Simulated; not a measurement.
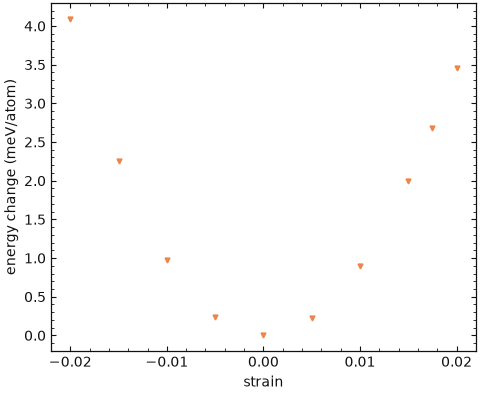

The figure shows the energy change against strain for MgO, space group P6_3/mmc (No. 194).

The given structure:
```yaml
crystal:
  lattice:
    - [3.48410, 0.00000, 0.00000]
    - [-1.74205, 3.01732, 0.00000]
    - [0.00000, 0.00000, 4.18569]
  atoms:
    - { symbol: Mg, position: [0.66667, 0.33333, 0.75000] }
    - { symbol: Mg, position: [0.33333, 0.66667, 0.25000] }
    - { symbol: O, position: [0.66667, 0.33333, 0.25000] }
    - { symbol: O, position: [0.33333, 0.66667, 0.75000] }
```

Calculation: homogeneous strain of a crystal along one Voigt pattern with engineering shear, fractional coordinates fixed, by plane-wave density functional theory with PAW datasets, free energies less that of the undisturbed cell, pressure positive in compression; scalar-relativistic. Level: r2SCAN, no spin polarisation.

wave cutoff 500 eV; k mesh 6×6×6; occupations Gaussian; smearing width 0.05 eV; k shift (0, 0, 0) (mesh steps); start relaxed; strain pattern (0, 0, 1, 0, 0, 0) (xx yy zz yz xz xy with engineering shear).

From this curve and the settings, what does the calculation give for the tensile stress summed over the strain pattern, pressure and gap on the k mesh at the same points?

The tensile stress summed over the strain pattern rises from −6.2 GPa at strain −0.0200 to 4.8 GPa at 0.0200, and changes sign near 0.0000. The pressure falls from 3.179 GPa at strain −0.0200 to −2.605 GPa at 0.0200, and changes sign near 0.0002. The gap on the k mesh stays open and runs from 4.217 eV at strain −0.0200 to 3.967 eV at 0.0200.

```
 strain  tensile stress summed over the strain pattern (GPa)  pressure (GPa)  gap on the k mesh (eV)
-0.0200                                                 -6.2           3.179                   4.217
-0.0150                                                 -4.5           2.336                   4.186
-0.0100                                                 -2.9           1.529                   4.155
-0.0050                                                 -1.4           0.759                   4.124
 0.0000                                                  0.0           0.023                   4.093
 0.0050                                                  1.3          -0.680                   4.062
 0.0100                                                  2.6          -1.351                   4.030
 0.0150                                                  3.7          -1.992                   3.999
 0.0175                                                  4.3          -2.302                   3.983
 0.0200                                                  4.8          -2.605                   3.967
```

Timing: 10 of the runs behind this (r2SCAN single point; inputs of 4 atoms) needed 3.3 to 4.6 s of wall time each (median 3.6 s), on one thread of Arm Neoverse V2. Launch command: `dft run input.yaml --threads 1 --pin off --max-ram 2560MiB --backend cpu --events-out ev --progress --plain --runs-dir out`. The hosts were shared, and the program was a development build.
